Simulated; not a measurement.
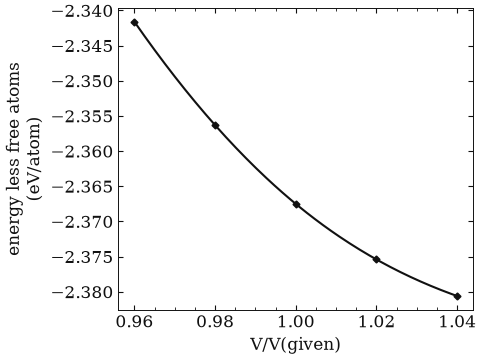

The plot gives the computed energy less free atoms against V/V(given) for AgI, space group F-43m (No. 216).

The given structure:
```xyz
2
Lattice="0.0000 3.2365 3.2365 3.2365 0.0000 3.2365 3.2365 3.2365 0.0000" Properties=species:S:1:pos:R:3 pbc="T T T"
Ag    0.0000    0.0000    0.0000
I     4.8548    4.8548    4.8548
```

Calculation: periodic Kohn-Sham DFT of a crystal at fixed atoms, scaled to the stated factor times the given cell; pressure positive in compression, energy less spherical unpolarised free atoms. Level: PBE.

```tsv
setting	value
method	all-electron LAPW
relativity	scalar
k mesh	7×7×7
occupations	Fermi–Dirac
smearing width	0.03 eV
basis error target	1 (meV/atom)
nucleus	Gaussian
```

V(given) is 33.90 Å³/atom.

From this curve and the settings, what does the calculation give for the pressure at the same points?

The pressure falls from 3.940 GPa at V/V(given) 0.96 to 0.911 GPa at 1.04.

```
V/V(given)  pressure (GPa)
      0.96           3.940
      0.98           3.043
      1.00           2.247
      1.02           1.539
      1.04           0.911
```

Keep in mind: no spin-orbit coupling on heavy atoms; the volumes run don't bracket the minimum of the energy, so any equilibrium value is extrapolated.

Cost: 5 timed runs behind this (inputs of 2 atoms) needed 11 to 19 s of wall time each (median 12 s), on one thread (processor not recorded). The program was a development build.
